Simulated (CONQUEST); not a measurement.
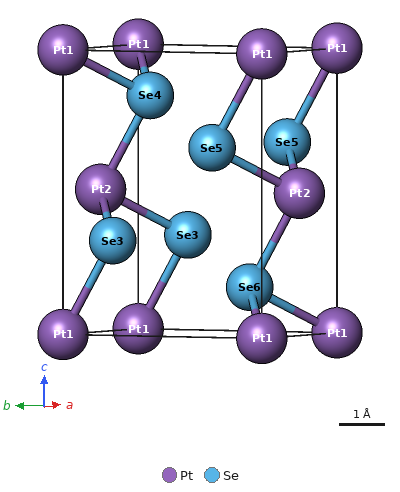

**Figure 1.** The structure as given in the input (ball-and-stick view of the cell of the calculation, seen at an oblique angle; atoms are numbered from 1 in the order of the input). Near neighbours in the crystal (not all of them lie inside the picture): Pt has 6 Se at 2.46 Å; Se has 3 Pt at 2.46 Å.

## Run report: PtSe2, single-point calculation at one volume of an equation of state

The run: single-point calculation at one volume of an equation of state of PtSe2 (6 atoms in the cell). Method and program: Kohn-Sham DFT of a periodic cell, PBE, PseudoDojo NC PBE, no spin polarisation (CONQUEST 1.3).

The structure derives from an entry of the Crystallography Open Database. It belongs to a series of runs on one base structure; here: volume scaled by 0.96.

**Log**
```
Simulation cell dimensions:     6.9422 a0 x     9.4365 a0 x    12.0243 a0

      Atomic coordinates (a0)
         Atom         X         Y         Z  Species
            1    0.0000    0.0000    0.0000        1
            2    3.4711    0.0000    6.0121        1
            3    0.0000    7.0774    4.0081        2
            4    3.4711    7.0774   10.0202        2
            5    0.0000    2.3591    8.0162        2
            6    3.4711    2.3591    2.0040        2

         Monkhorst-Pack mesh:   7 x   5 x   4 gamma-centred
        This calculation includes non-local pseudopotentials,
         with a maximum core radius of      7.29280361

    Job title: PtSe2
    Job to be run: static calculation

    Ground state search:
      Support functions represented with PAO basis
      1:1 PAO to SF mapping
      Non-spin-polarised electrons
      Solving for the K matrix using diagonalisation
      Using Fermi-Dirac smearing

    Integration grid size:     36 x   48 x   64

    Integration grid spacing:  0.193 a0 x 0.197 a0 x 0.188 a0

    Number of species:  2
    --------------------------------------------------------
    |   #  mass (au)  Charge (e)  SF Rad (a0)  NSF  Label  |
    --------------------------------------------------------
    |   1    195.080      18.000        7.667   19  Pt     |
    |   2     78.960      16.000        6.684   18  Se     |
    --------------------------------------------------------
          SCF tolerance:                 0.00000100
          SCF iterations:               100

    The functional used will be GGA PBE96

           radial cut-off to be used is taken to be max PAO cut-off radius for this species:    7.292804

           greatest ang. mom. for making density from PAOs:  2

           radial cut-off to be used is taken to be max PAO cut-off radius for this species:    6.366323

           greatest ang. mom. for making density from PAOs:  2
    Minimum blocs/proc is     1728. Maximum blocs/proc is     1728
    set_atom_dens: In set_atomic_density, electrons :     100.000000000000
 matrix_size & matrix_size_padH =          110         110

    Screened ion int: energy:    -571.655493439958 Ha

    new_SC_potl: Starting.  Tolerance:  0.10000E-05

    PulayMixSC: Starting Pulay mixing, A_up =  0.500 A_dn =  0.500
    PulayMixSC: Spin non-polarised calculation.
          Harris-Foulkes Energy            :      -746.160143510257853 Ha
          GroundState Energy (E-(1/2)TS)   :      -746.160153632056563 Ha
          Free Energy (E-TS)               :      -746.160163753855272 Ha
          DFT Total Energy                 :      -745.914349497878334 Ha
          Total number of electrons        :        99.999999999999503
    PulayMixSC: Pulay iteration     1 residual:              0.24185E-02
          Harris-Foulkes Energy            :      -746.191979269732769 Ha
          GroundState Energy (E-(1/2)TS)   :      -746.192256076904869 Ha
          Free Energy (E-TS)               :      -746.192532884076968 Ha
          DFT Total Energy                 :      -745.799817330211454 Ha
          Total number of electrons        :       100.000028854184606
    PulayMixSC: Pulay iteration     2 residual:              0.19101E-02
          Harris-Foulkes Energy            :      -746.108803079626114 Ha
          GroundState Energy (E-(1/2)TS)   :      -746.108890469624839 Ha
          Free Energy (E-TS)               :      -746.108977859623565 Ha
          DFT Total Energy                 :      -746.074424096454436 Ha
          Total number of electrons        :       100.000036661917861
    PulayMixSC: Pulay iteration     3 residual:              0.86756E-03
          Harris-Foulkes Energy            :      -746.100910545737065 Ha
          GroundState Energy (E-(1/2)TS)   :      -746.101130202210925 Ha
          Free Energy (E-TS)               :      -746.101349858684785 Ha
          DFT Total Energy                 :      -746.100684202463071 Ha
          Total number of electrons        :       100.000056378798433
    PulayMixSC: Pulay iteration     4 residual:              0.53647E-04
          Harris-Foulkes Energy            :      -746.100867404765836 Ha
          GroundState Energy (E-(1/2)TS)   :      -746.101077144360033 Ha
          Free Energy (E-TS)               :      -746.101286883954231 Ha
          DFT Total Energy                 :      -746.100847159853288 Ha
          Total number of electrons        :       100.000057368006338
    PulayMixSC: Pulay iteration     5 residual:              0.17241E-04
          Harris-Foulkes Energy            :      -746.100855321055747 Ha
          GroundState Energy (E-(1/2)TS)   :      -746.101068423221932 Ha
          Free Energy (E-TS)               :      -746.101281525388231 Ha
          DFT Total Energy                 :      -746.100854810086503 Ha
          Total number of electrons        :       100.000058520899131
    PulayMixSC: Pulay iteration     6 residual:              0.30215E-05
          Harris-Foulkes Energy            :      -746.100856552622531 Ha
          GroundState Energy (E-(1/2)TS)   :      -746.101068974303644 Ha
          Free Energy (E-TS)               :      -746.101281395984870 Ha
          DFT Total Energy                 :      -746.100856407995707 Ha
          Total number of electrons        :       100.000056438444034
    PulayMixSC: Pulay iteration     7 residual:              0.13897E-05
          Harris-Foulkes Energy            :      -746.100856508472589 Ha
          GroundState Energy (E-(1/2)TS)   :      -746.101069124069909 Ha
          Free Energy (E-TS)               :      -746.101281739667115 Ha
          DFT Total Energy                 :      -746.100856506559580 Ha
          Total number of electrons        :       100.000055516490249
    PulayMixSC: Pulay iteration     8 residual:              0.13873E-06
    PulayMixSC: Reached SCF tolerance of  0.13873E-06 after      8 iterations
      | Number of electrons      =       100.000056
      |* band energy as 2Tr[K.H] =      -134.913980532769159 Ha
      |  screened ion-ion energy =      -571.655493439958263 Ha
      |  Ha correction           =         2.704307894048440 Ha
      |  XC correction           =       -42.235700120987175 Ha
      | GS Energy as E-(1/2)TS   =      -746.101069124069909 Ha
      | Free Energy as E-TS      =      -746.101281739667115 Ha
      |* Harris-Foulkes energy   =      -746.100856508472589 Ha
      |* DFT total energy        =      -746.100856506559580 Ha
      |  estimated accuracy      =        -0.000000001913008 Ha

    force: Forces on atoms (Ha/a0)
    force:  Atom   X              Y              Z
    force:     1   0.0000000000   0.0000000000   0.0000000000
    force:     2   0.0000000000  -0.0000000000  -0.0000000000
    force:     3   0.0000000000  -0.0348269225  -0.0004096492
    force:     4   0.0000000000  -0.0348269225  -0.0004096492
    force:     5   0.0000000000   0.0348269225   0.0004096492
    force:     6   0.0000000000   0.0348269225   0.0004096492

    force: Maximum force :        0.03482692(Ha/a0) on atom         5 in y direction
    force: Force Residual:        0.02843803 Ha/a0
    force: Total stress:        -19.00355799     0.00000000     0.00000000 GPa
                             0.00000000   -14.98534569    -0.01278677
                             0.00000000    -0.01278677   -19.43162139
    force: Average pressure:     17.80684169 GPa

    force: Finished force
    get_E_and_F: Change in energy during last step of electronic optimisation:  0.44150E-07

    BIBLIOGRAPHY: Please consider citing the following references in the conquest.bib file

    CONQUEST:         Bowler2002pt, Miyazaki2004, Nakata2020
    Basis:            Bowler2019
    DM:               Bowler:2006xr
    Pseudopotentials: Hamann2013, Bowler2019
    XC functional:    Perdew1996
```

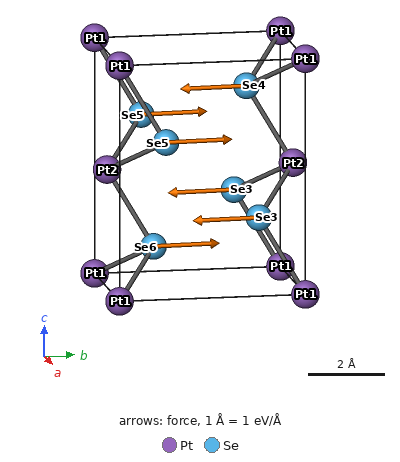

**Figure 2.** Forces on the atoms as orange arrows (ball-and-stick view of the cell of the calculation, seen slightly off an axis; atoms are numbered from 1 in the order of the input). The largest act on all 4 Se atoms (1.79 eV/Å). The geometry is not a stationary point of this energy.

The run was set up as follows.

**Input**
```
IO.Title PtSe2
IO.Coordinates coords.dat
IO.FractionalAtomicCoords T
IO.Iprint 2
IO.Iprint_init 1
General.NumberOfSpecies 2
General.PseudopotentialType hamann
AtomMove.TypeOfRun static
AtomMove.FullStress T
Grid.PointsAlongX 36
Grid.PointsAlongY 48
Grid.PointsAlongZ 64
DM.SolutionMethod diagon
Diag.MPMesh T
Diag.GammaCentred T
Diag.MPMeshX 7
Diag.MPMeshY 5
Diag.MPMeshZ 4
Diag.kT 0.00183747
minE.SCTolerance 1e-6
SC.MaxIters 100
IO.AtomChargeOutput T
%block ChemicalSpeciesLabel
1 195.080 Pt
2 78.960 Se
%endblock
```

Launched with:
```bash
Conquest
```

**Key numbers**

- outcome: converged
- space group (tolerance 0.01 Å): P-3m1 (164)
- electrons treated: 100
- free energy: −20302.4502 eV
- Fermi energy: −3.889 eV
- gap on the k-point mesh: none (metallic)
- pressure: 17.81 GPa
- largest force (length of the vector): 1.791 eV/Å
- hardware: 1 thread of AMD EPYC (Zen 5), 16 GiB of memory available, shared host
- wall time: 48 s
- peak memory: 0.94 GiB

Spin–orbit coupling is left out, which matters for Pt. The cell is under a pressure of 17.8 GPa at this level, so it is not at its volume of zero pressure.
